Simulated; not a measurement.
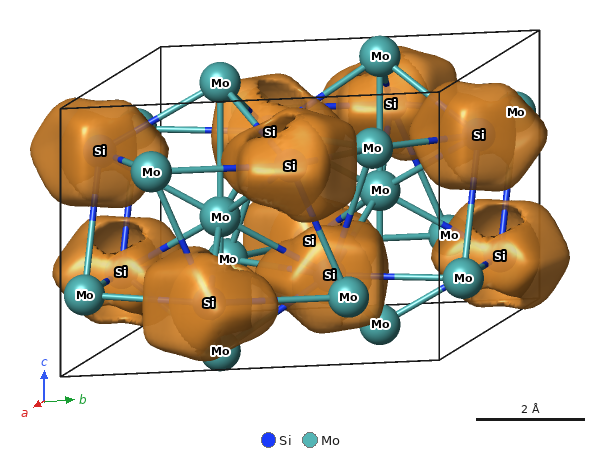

The picture shows: Si3Mo5. Isosurface of the electron localisation function at 0.6 (orange), seen slightly off an axis. Core shells and regions of very low density are left out. Sticks mark near contacts.

Space group P6₃/mcm; a cell that goes back to a database of computed crystals (as listed there, or changed since), not necessarily the ambient phase; computed pressure about −5 GPa in this cell; computed without spin polarisation.

Method: DFT, r2SCAN, plane-wave PAW, default files, scalar-relativistic, frozen cores.

**Describe the localisation domains.**

At this value the surface marks out six regions wrapped around Si (the valence shell of each), counted in one cell of 16 atoms. Any copies at cell faces, edges or corners count once. Along the contacts the grid gives the following. Si–Mo (2.51 Å): the ELF peaks at about 0.65 in the valence shell of Si, 0.9 Å from its nucleus, and is about 0.35 at the midpoint. Mo–Mo (2.53 Å): the ELF is about 0.30 at the midpoint.

Run time: the run behind this (16 atoms in its input) took 41 s of wall time on one thread of AMD EPYC 9R14 (Zen 4), with a peak memory of 1.2 GiB. The host was shared with other jobs. The program was a development build.
